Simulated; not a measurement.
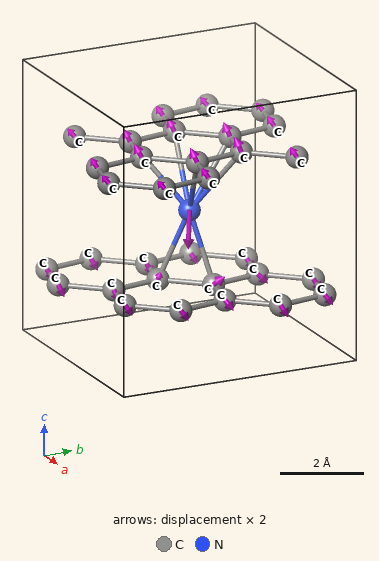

A relaxation of a defect cell of composition C$_{32}$N. The starting structure is drawn; purple arrows show the displacements, 2 times their true length.

Style: ball-and-stick. Shown: the cell of the calculation (origin shifted), slightly off an axis.

Case: N interstitial, charge +0, atoms relaxed.

Level of theory: DFT PBE+D3(BJ), scalar-relativistic, plane waves, PAW.

Input file:
```yaml
crystal:
  lattice:
    - [-4.9310759936, -4.2682922371, 0.0]
    - [4.9310759936, -4.2682922371, 0.0]
    - [0.0, 0.0, 6.7989836733]
  atoms:
    - { symbol: C, position: [0.4166550898, 0.1666550898, 0.7499969864] }
    - { symbol: C, position: [0.0416550898, 0.0416550898, 0.7499969864] }
    - { symbol: C, position: [0.6666550898, 0.9166550898, 0.7499969864] }
    - { symbol: C, position: [0.5416550898, 0.5416550898, 0.7499969864] }
    - { symbol: C, position: [0.1666550898, 0.4166550898, 0.7499969864] }
    - { symbol: C, position: [0.7916550898, 0.2916550898, 0.7499969864] }
    - { symbol: C, position: [0.2916550898, 0.7916550898, 0.7499969864] }
    - { symbol: C, position: [0.9166550898, 0.6666550898, 0.7499969864] }
    - { symbol: C, position: [0.6666550898, 0.4166550898, 0.2500030136] }
    - { symbol: C, position: [0.2916550898, 0.2916550898, 0.2500030136] }
    - { symbol: C, position: [0.9166550898, 0.1666550898, 0.2500030136] }
    - { symbol: C, position: [0.7916550898, 0.7916550898, 0.2500030136] }
    - { symbol: C, position: [0.4166550898, 0.6666550898, 0.2500030136] }
    - { symbol: C, position: [0.0416550898, 0.5416550898, 0.2500030136] }
    - { symbol: C, position: [0.5416550898, 0.0416550898, 0.2500030136] }
    - { symbol: C, position: [0.1666550898, 0.9166550898, 0.2500030136] }
    - { symbol: C, position: [0.8333449102, 0.5833449102, 0.2500030136] }
    - { symbol: C, position: [0.4583449102, 0.4583449102, 0.2500030136] }
    - { symbol: C, position: [0.0833449102, 0.3333449102, 0.2500030136] }
    - { symbol: C, position: [0.9583449102, 0.9583449102, 0.2500030136] }
    - { symbol: C, position: [0.5833449102, 0.8333449102, 0.2500030136] }
    - { symbol: C, position: [0.2083449102, 0.7083449102, 0.2500030136] }
    - { symbol: C, position: [0.7083449102, 0.2083449102, 0.2500030136] }
    - { symbol: C, position: [0.3333449102, 0.0833449102, 0.2500030136] }
    - { symbol: C, position: [0.5833449102, 0.3333449102, 0.7499969864] }
    - { symbol: C, position: [0.2083449102, 0.2083449102, 0.7499969864] }
    - { symbol: C, position: [0.8333449102, 0.0833449102, 0.7499969864] }
    - { symbol: C, position: [0.7083449102, 0.7083449102, 0.7499969864] }
    - { symbol: C, position: [0.3333449102, 0.5833449102, 0.7499969864] }
    - { symbol: C, position: [0.9583449102, 0.4583449102, 0.7499969864] }
    - { symbol: C, position: [0.4583449102, 0.9583449102, 0.7499969864] }
    - { symbol: C, position: [0.0833449102, 0.8333449102, 0.7499969864] }
    - { symbol: "N", position: [0.7516839965, 0.0150290576, 0.0144834097] }
basis:
  ecutwfc: 420
  xc_grid: 2
kpoints:
  mp_grid: { grid: [4, 4, 4], shift: [0.5, 0.5, 0.5] }
hamiltonian:
  xc: pbe
  dispersion: d3bj
scf:
  occupations: { method: gaussian, width: 0.1 }
output:
  forces: true
  stress: false
  eigenvalues: true
  write_density: true
  write_potential: true
  elf: true
  volumetric_format: npy
relax:
  adjacent_minimum: "off"
  f_tol: 0.02
  max_steps: 60
```

Launched with:
```bash
dft run input.yaml --threads 4 --pin off --max-ram 8192MiB --backend cpu --events-out ev --progress --plain --runs-dir out
```

> Atoms of which element are displaced furthest, and by how much?

Nitrogen: up to 0.48 Å, against 0.21 Å for carbon.

> What happened in the run?

The atom that moves furthest is N33 (0.48 Å roughly along −c). By element the largest moves are N 0.48 Å, C 0.21 Å. The cell doesn't change. Near-neighbour distances that change, for instance: C15–N33 2.130 → 2.709 Å, C21–N33 2.191 → 2.747 Å, C23–N33 2.082 → 2.628 Å, C3–N33 1.962 → 1.436 Å. Among the angles between lasting bonds that change: C3–C31–C7 120.0° → 117.4°, C1–C31–C7 120.0° → 122.2°. Over 8 accepted moves (9 points after the start) the energy falls by 2.824 eV per cell of the calculation. Largest force component: 5.4 eV/Å at the start, 0.013 eV/Å at the end. 1 step only repeated the SCF at the same geometry. The run took 5.1 min on 4 threads of Intel(R) Xeon(R) Platinum 8259CL CPU @ 2.50GHz (Skylake/Cascade Lake) (shared host), peak memory 1.4 GiB.

Limits of the set-up: the cell has an odd number of electrons but was run without spin polarisation; the periodic images lie only 6.5 Å apart, so the values are limited by the cell's size.
